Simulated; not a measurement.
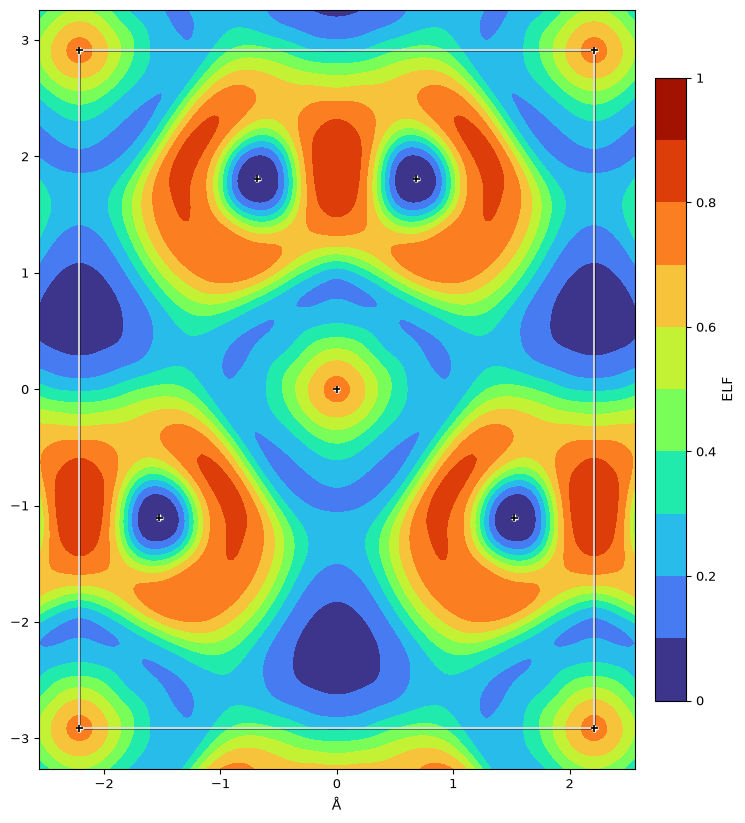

The ELF on a plane through atoms (crosses mark nuclei in the plane).

Method: DFT LDA, scalar-relativistic, plane waves, PAW.

Candidates:
A. Al4Ni4H (slab), a = 2.83 Å, b = 4.01 Å, c = 25.01 Å, α = 90.00°, β = 90.00°, γ = 90.00°. Relaxed with some atoms or directions held in place (force components of up to 0.8 eV/Å remain); computed without spin polarisation.
B. AlNi, a = 2.83 Å, b = 2.83 Å, c = 2.83 Å, α = 90.00°, β = 90.00°, γ = 90.00°. Space group Pm-3m; computed without spin polarisation.
C. LuNiC2, a = 3.37 Å, b = 4.42 Å, c = 5.82 Å, α = 90.00°, β = 90.00°, γ = 90.00°. Space group Amm2; a cell that goes back to a database of computed crystals (as listed there, or changed since), not necessarily the ambient phase; computed without spin polarisation.

### Which candidate gave the map?

Candidate C: LuNiC2 on the (100) plane of the conventional cell, which holds Ni and C. C–C (1.37 Å): the ELF peaks at about 0.90 between the atoms. Ni–C (1.88 Å): the ELF peaks at about 0.85 in the valence shell of C, 0.6 Å from its nucleus, and is about 0.35 at the midpoint.

Wall times: LDA cell relaxation (2 runs, 2 to 4 atoms), 5.5 s to 3.8 min each on 1 to 2 threads; LDA relaxation (9 atoms), 9 min on one thread. They ran on Arm Neoverse V2 or Intel Xeon 6975P-C (Granite Rapids). The times give a sense of scale, and aren't a controlled comparison. The hosts were shared, and the program was a development build.
